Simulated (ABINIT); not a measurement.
**Single-point calculation, with input and output: PtTe$_{2}$**

The run: single-point calculation of PtTe$_{2}$ (3 atoms in the cell). Method and program: Kohn-Sham DFT of a periodic cell, LDA, JTH PAW LDA v2.0, no spin polarisation (ABINIT 10.8.3).

The structure derives from an entry of the Crystallography Open Database.

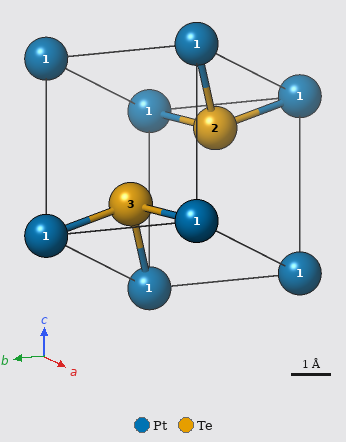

The structure as given in the input (ball-and-stick view of the cell of the calculation, seen at an oblique angle; atoms are numbered from 1 in the order of the input). Near neighbours in the crystal (not all of them lie inside the picture): Pt has 6 Te at 2.66 Å; Te has 3 Pt at 2.66 Å.

Results in brief:

| quantity | value |
| --- | --- |
| outcome | converged |
| space group (tolerance 0.01 Å) | P-3m1 (164) |
| electrons treated | 22 |
| free energy | −1199.7123 eV |
| Fermi energy | −3.936 eV |
| gap on the k-point mesh | none (metallic) |
| pressure | 3.08 GPa |
| largest force (length of the vector) | 0.619 eV/Å |
| hardware | 1 thread of Arm Neoverse V1, 24 GiB of memory available, shared host |
| wall time | 16 s |
| peak memory | 0.12 GiB |

Remarks:

Spin–orbit coupling is left out, which matters for Pt.

The input:
```
# Pseudopotentials
pp_dirpath "./"
pseudos "Pt.LDA_PW-JTH.xml, Te.LDA_PW-JTH.xml"

# Structure
acell 4.01 4.01 5.201 Angstrom
rprim
     1.0000000000     0.0000000000     0.0000000000
    -0.5000000000     0.8660254038     0.0000000000
     0.0000000000     0.0000000000     1.0000000000
ntypat 2
znucl 78 52
natom 3
typat 1 2 2
xred
     0.0000000000     0.0000000000     0.0000000000
     0.6666666667     0.3333333333     0.7500000000
     0.3333333333     0.6666666667     0.2500000000

# Plane-wave basis
ecut 20.0
pawecutdg 40.0

# k points
kptopt 1
ngkpt 5 5 3
nshiftk 1
shiftk 0.0 0.0 0.0

# Exchange and correlation
ixc 7

# Bands and occupations
nband 15
occopt 3
tsmear 0.05 eV

# SCF cycle
nstep 100
tolvrs 1.0e-9

# Output
iomode 3
prtwf 0
prtden 0
prteig 0
prtebands 0
enunit 1
```

Launch command:
```bash
abinit run.abi > log 2>&1
```

Log:
```
.Version 10.8.3 of ABINIT
 Symmetries : space group P-3 m 1 (#164); Bravais hP (primitive hexag.)
================================================================================
 Values of the parameters that define the memory need of the present run
     intxc =       0    ionmov =       0      iscf =      17    lmnmax =      18
     lnmax =       6     mgfft =      40  mpssoang =       3    mqgrid =    3001
     natom =       3  nloc_mem =       2    nspden =       1   nspinor =       1
    nsppol =       1      nsym =      12    n1xccc =       1    ntypat =       2
    occopt =       3   xclevel =       1
       mpw =        2095          nfft =       40960          nkpt =          12
 PAW method is used; the additional fine FFT grid is defined by:
   mgfftf=        60    nfftf =    121500
================================================================================
================================================================================

--------------------------------------------------------------------------------
------------- Echo of variables that govern the present computation ------------
--------------------------------------------------------------------------------
 -outvars: echo values of preprocessed input variables --------
            acell      7.5778017649E+00  7.5778017649E+00  9.8284655808E+00 Bohr
              amu      1.95080000E+02  1.27600000E+02
             ecut      2.00000000E+01 Hartree
           enunit           1
              ixc           7
         kptrlatt        5    0    0      0    5    0      0    0    3
          kptrlen      2.94853967E+01
            natom           3
            nband          15
            ngfft          32      32      40
          ngfftdg          45      45      60
             nkpt          12
            nstep         100
             nsym          12
           ntypat           2
           occopt           3
        pawecutdg      4.00000000E+01 Hartree
           prtden           0
        prtebands           0
           prteig           0
            prtwf           0
            rprim      1.0000000000E+00  0.0000000000E+00  0.0000000000E+00
                      -5.0000000000E-01  8.6602540380E-01  0.0000000000E+00
                       0.0000000000E+00  0.0000000000E+00  1.0000000000E+00
          spgroup         164
           tolvrs      1.00000000E-09
           tsmear      1.83746611E-03 Hartree
            typat      1  2  2
           useylm           1
           xangst      0.0000000000E+00  0.0000000000E+00  0.0000000000E+00
                       2.0050000000E+00  1.1575872897E+00  3.9007500000E+00
                      -3.8753575788E-16  2.3151745795E+00  1.3002500000E+00
            xcart      0.0000000000E+00  0.0000000000E+00  0.0000000000E+00
                       3.7889008824E+00  2.1875229445E+00  7.3713491856E+00
                      -7.3233644639E-16  4.3750458889E+00  2.4571163952E+00
             xred      0.0000000000E+00  0.0000000000E+00  0.0000000000E+00
                       6.6666666667E-01  3.3333333333E-01  7.5000000000E-01
                       3.3333333333E-01  6.6666666667E-01  2.5000000000E-01
            znucl       78.00000   52.00000

================================================================================

 chkinp: Checking input parameters for consistency.

================================================================================
== DATASET  1 ==================================================================

--- !DatasetInfo
iteration_state: {dtset: 1, }
dimensions: {natom: 3, nkpt: 12, mband: 15, nsppol: 1, nspinor: 1, nspden: 1, mpw: 2095, }
cutoff_energies: {ecut:  20.0, pawecutdg:  40.0, }
electrons: {nelect:   2.20000000E+01, charge:   0.00000000E+00, occopt:   3.00000000E+00, tsmear:   1.83746611E-03, }
meta: {optdriver: 0, ionmov: 0, optcell: 0, iscf: 17, paral_kgb: 0, }
...

 Exchange-correlation functional for the present dataset will be:
  LDA: Perdew-Wang 92 LSD fit to Ceperley-Alder data - ixc=7
  J.P.Perdew and Y.Wang, PRB 45, 13244 (1992)

 Real(R)+Recip(G) space primitive vectors, cartesian coordinates (Bohr,Bohr^-1):
 R(1)=  7.5778018  0.0000000  0.0000000  G(1)=  0.1319644  0.0761897  0.0000000
 R(2)= -3.7889009  6.5625688  0.0000000  G(2)=  0.0000000  0.1523794  0.0000000
 R(3)=  0.0000000  0.0000000  9.8284656  G(3)=  0.0000000  0.0000000  0.1017453
 Unit cell volume ucvol=  4.8876808E+02 bohr^3
 Angles (23,13,12)=  9.00000000E+01  9.00000000E+01  1.20000000E+02 degrees

 Coarse grid specifications (used for wave-functions):

 getcut: wavevector=  0.0000  0.0000  0.0000  ngfft=  32  32  40
         ecut(hartree)=     20.000   => boxcut(ratio)=   2.02159

 Fine grid specifications (used for densities):

 getcut: wavevector=  0.0000  0.0000  0.0000  ngfft=  45  45  60
         ecut(hartree)=     40.000   => boxcut(ratio)=   2.03946

--- Pseudopotential description ------------------------------------------------
- pspini: atom type   1  psp file is ./Pt.LDA_PW-JTH.xml
 Pseudopotential format is: paw10
 basis_size (lnmax)=  6 (lmn_size= 18), orbitals=   0   0   1   1   2   2
 Spheres core radius: rc_sph= 2.51621648
 Shapefunction is SIN type: shapef(r)=[sin(pi*r/rshp)/(pi*r/rshp)]**2
 Radius for shape functions =  2.25451594
 Compensation charge density is not taken into account in XC energy/potential

- pspini: atom type   2  psp file is ./Te.LDA_PW-JTH.xml
 Pseudopotential format is: paw10
 basis_size (lnmax)=  4 (lmn_size=  8), orbitals=   0   0   1   1
 Spheres core radius: rc_sph= 2.31107438
 Shapefunction is SIN type: shapef(r)=[sin(pi*r/rshp)/(pi*r/rshp)]**2
 Radius for shape functions =  2.10488624
 Compensation charge density is not taken into account in XC energy/potential

   5.47283746E+03                                ecore*ucvol(ha*bohr**3)
--------------------------------------------------------------------------------

================================================================================

--- !BeginCycle
iteration_state: {dtset: 1, }
solver: {iscf: 17, nstep: 100, nline: 4, wfoptalg: 10, }
tolerances: {tolvrs: 1.00E-09, }
...

     iter   Etot(hartree)      deltaE(h)  residm     nres2
 ETOT  1  -43.995161355080    -4.400E+01 5.584E-02 1.171E+01
 ETOT  2  -44.157364119412    -1.622E-01 3.238E-03 1.237E+01
 ETOT  3  -44.078083111134     7.928E-02 4.002E-03 7.904E-01
 ETOT  4  -44.088540250365    -1.046E-02 5.621E-04 2.152E-01
 ETOT  5  -44.088639139177    -9.889E-05 1.661E-03 2.813E-02
 ETOT  6  -44.088641218738    -2.080E-06 1.535E-04 9.945E-03
 ETOT  7  -44.088608985630     3.223E-05 6.919E-04 3.626E-03
 ETOT  8  -44.088612256918    -3.271E-06 1.068E-04 2.479E-04
 ETOT  9  -44.088611851976     4.049E-07 6.410E-04 4.074E-05
 ETOT 10  -44.088612038033    -1.861E-07 8.861E-05 6.715E-07
 ETOT 11  -44.088612077828    -3.979E-08 5.385E-04 3.335E-06
 ETOT 12  -44.088612067584     1.024E-08 6.590E-05 5.363E-07
 ETOT 13  -44.088612067632    -4.844E-11 3.799E-04 2.536E-08
 ETOT 14  -44.088612067929    -2.969E-10 4.560E-05 4.161E-09
 ETOT 15  -44.088612067940    -1.078E-11 2.430E-04 1.783E-09
 ETOT 16  -44.088612067940     6.182E-13 2.860E-05 4.397E-10

 At SCF step   16       nres2   =  4.40E-10 < tolvrs=  1.00E-09 =>converged.

 Cartesian components of stress tensor (hartree/bohr^3)
  sigma(1 1)= -1.21759128E-04  sigma(3 2)=  0.00000000E+00
  sigma(2 2)= -1.21759129E-04  sigma(3 1)=  0.00000000E+00
  sigma(3 3)= -7.10216648E-05  sigma(2 1)=  0.00000000E+00

--- !ResultsGS
iteration_state: {dtset: 1, }
comment   : Summary of ground state results
lattice_vectors:
- [  7.5778018,   0.0000000,   0.0000000, ]
- [ -3.7889009,   6.5625688,   0.0000000, ]
- [  0.0000000,   0.0000000,   9.8284656, ]
lattice_lengths: [   7.57780,    7.57780,    9.82847, ]
lattice_angles: [ 90.000,  90.000, 120.000, ] # degrees, (23, 13, 12)
lattice_volume:   4.8876808E+02
convergence: {deltae:  6.182E-13, res2:  4.397E-10, residm:  2.860E-05, diffor: null, }
etotal    :  -4.40886121E+01
entropy   :   0.00000000E+00
fermie    :  -1.44642023E-01
cartesian_stress_tensor: # hartree/bohr^3
- [ -1.21759128E-04,   0.00000000E+00,   0.00000000E+00, ]
- [  0.00000000E+00,  -1.21759129E-04,   0.00000000E+00, ]
- [  0.00000000E+00,   0.00000000E+00,  -7.10216648E-05, ]
pressure_GPa:   3.0847E+00
xred      :
- [  0.0000E+00,   0.0000E+00,   0.0000E+00, Pt]
- [  6.6667E-01,   3.3333E-01,   7.5000E-01, Te]
- [  3.3333E-01,   6.6667E-01,   2.5000E-01, Te]
cartesian_forces: # hartree/bohr
- [ -1.42133316E-28,   2.46182124E-28,  -0.00000000E+00, ]
- [ -2.84266631E-28,  -3.28242832E-28,  -1.20348500E-02, ]
- [  4.26399947E-28,   8.20607080E-29,   1.20348500E-02, ]
force_length_stats: {min:   2.84266631E-28, max:   1.20348500E-02, mean:   8.02323332E-03, }
...

 Integrated electronic density in atomic spheres:
 ------------------------------------------------
 Atom  Sphere_radius  Integrated_density
    1        2.51622          8.75144481
    2        2.31107          3.14205799
    3        2.31107          3.14205799

================================================================================

 ----iterations are completed or convergence reached----

 Mean square residual over all n,k,spin=   16.651E-08; max=  28.602E-06
 reduced coordinates (array xred) for    3 atoms
       0.000000000000      0.000000000000      0.000000000000
       0.666666666667      0.333333333333      0.750000000000
       0.333333333333      0.666666666667      0.250000000000
 rms dE/dt=  5.5760E-02; max dE/dt=  1.1828E-01; dE/dt below (all hartree)
    1       0.000000000000      0.000000000000      0.000000000000
    2       0.000000000000      0.000000000000      0.118284108740
    3      -0.000000000000      0.000000000000     -0.118284108740

 cartesian coordinates (angstrom) at end:
    1      0.00000000000000     0.00000000000000     0.00000000000000
    2      2.00500000000000     1.15758728974600     3.90075000000000
    3     -0.00000000000000     2.31517457949200     1.30025000000000

 cartesian forces (hartree/bohr) at end:
    1     -0.00000000000000     0.00000000000000    -0.00000000000000
    2     -0.00000000000000    -0.00000000000000    -0.01203484997402
    3      0.00000000000000     0.00000000000000     0.01203484997402
 frms,max,avg= 5.6732827E-03 1.2034850E-02   0.000E+00  0.000E+00  0.000E+00 h/b

 cartesian forces (eV/Angstrom) at end:
    1     -0.00000000000000     0.00000000000000    -0.00000000000000
    2     -0.00000000000000    -0.00000000000000    -0.61885686785128
    3      0.00000000000000     0.00000000000000     0.61885686785128
 frms,max,avg= 2.9173193E-01 6.1885687E-01   0.000E+00  0.000E+00  0.000E+00 e/A
 length scales=  7.577801764890  7.577801764890  9.828465580846 bohr
              =  4.010000000000  4.010000000000  5.201000000000 angstroms
 Fermi (or HOMO) energy (eV) =  -3.93591   Average Vxc (eV)= -10.60008
 Eigenvalues (   eV  ) for nkpt=  12  k points:
 kpt#   1, nband= 15, wtk=  0.01333, kpt=  0.0000  0.0000  0.0000 (reduced coord)
 -18.16959  -14.66855  -10.67964   -9.89258   -9.89258   -7.77415   -7.77415   -6.49545
  -4.38709   -4.38709   -2.63964   -2.63964   -2.44171   -1.06669    0.46531
 prteigrs : prtvol=0 or 1, do not print more k-points.

--- !EnergyTerms
iteration_state     : {dtset: 1, }
comment             : Components of total free energy in Hartree
kinetic             :  1.28023443693602E+01
hartree             :  8.21289866916326E+00
xc                  : -1.11410725983539E+01
Ewald energy        : -4.09725226013039E+01
psp_core            :  1.11972072769085E+01
local_psp           : -2.42719069770583E+01
PAW spherical_terms :  8.46925593965935E-02
internal            : -4.40883593018876E+01
'-kT*entropy'       : -2.66132906996158E-04
total_energy        : -4.40886254347946E+01
total_energy_eV     : -1.19971261576058E+03
...

--- !EnergyTermsDC
iteration_state     : {dtset: 1, }
comment             : '"Double-counting" decomposition of free energy'
band_energy         : -7.55456406288723E+00
Ewald energy        : -4.09725226013039E+01
psp_core            :  1.11972072769085E+01
xc_dc               : -9.81003090199784E+00
PAW spherical_terms :  3.05156435424790E+00
internal            : -4.40883459350325E+01
'-kT*entropy'       : -2.66132906996158E-04
total_energy_dc     : -4.40886120679395E+01
total_energy_dc_eV  : -1.19971225202992E+03
...

--- !EnergyTermsWithPAWCore
iteration_state     : {dtset: 1, }
comment             : 'Components of total free energy, including PAW core contributions'
Total energy        : -3.19815319596477E+04
Total energy DC     : -3.19815319462809E+04
Total energy (eV)   : -8.70261818892160E+05
Total energy DC (eV): -8.70261818528429E+05
...

 Cartesian components of stress tensor (hartree/bohr^3)
  sigma(1 1)= -1.21759128E-04  sigma(3 2)=  0.00000000E+00
  sigma(2 2)= -1.21759129E-04  sigma(3 1)=  0.00000000E+00
  sigma(3 3)= -7.10216648E-05  sigma(2 1)=  0.00000000E+00

-Cartesian components of stress tensor (GPa)         [Pressure=  3.0847E+00 GPa]
- sigma(1 1)= -3.58227721E+00  sigma(3 2)=  0.00000000E+00
- sigma(2 2)= -3.58227724E+00  sigma(3 1)=  0.00000000E+00
- sigma(3 3)= -2.08952952E+00  sigma(2 1)=  0.00000000E+00

== END DATASET(S) ==============================================================
================================================================================

 -outvars: echo values of variables after computation  --------
            acell      7.5778017649E+00  7.5778017649E+00  9.8284655808E+00 Bohr
           etotal     -4.4088612068E+01
            fcart     -1.4213331553E-28  2.4618212394E-28 -0.0000000000E+00
                      -2.8426663106E-28 -3.2824283192E-28 -1.2034849974E-02
                       4.2639994659E-28  8.2060707980E-29  1.2034849974E-02
            rprim      1.0000000000E+00  0.0000000000E+00  0.0000000000E+00
                      -5.0000000000E-01  8.6602540380E-01  0.0000000000E+00
                       0.0000000000E+00  0.0000000000E+00  1.0000000000E+00
           strten     -1.2175912770E-04 -1.2175912852E-04 -7.1021664822E-05
                       0.0000000000E+00  0.0000000000E+00  0.0000000000E+00
           xangst      0.0000000000E+00  0.0000000000E+00  0.0000000000E+00
                       2.0050000000E+00  1.1575872897E+00  3.9007500000E+00
                      -3.8753575788E-16  2.3151745795E+00  1.3002500000E+00
             xred      0.0000000000E+00  0.0000000000E+00  0.0000000000E+00
                       6.6666666667E-01  3.3333333333E-01  7.5000000000E-01
                       3.3333333333E-01  6.6666666667E-01  2.5000000000E-01
 Calculation completed.
```

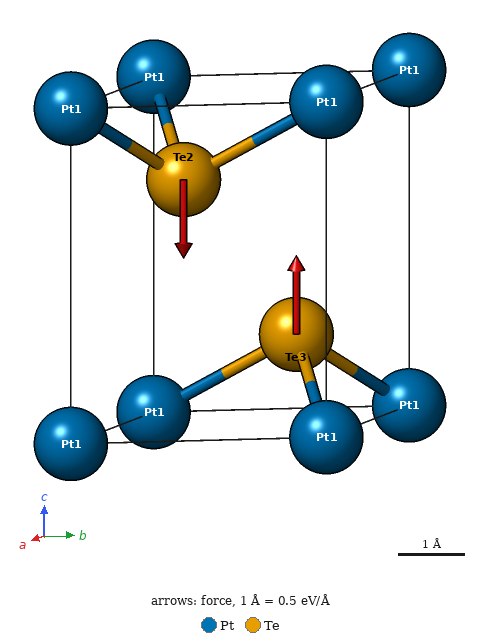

Forces on the atoms as red arrows (ball-and-stick view of the cell of the calculation, seen slightly off an axis; atoms are numbered from 1 in the order of the input). The largest act on Te2, Te3 (0.62 eV/Å). The geometry is not a stationary point of this energy.
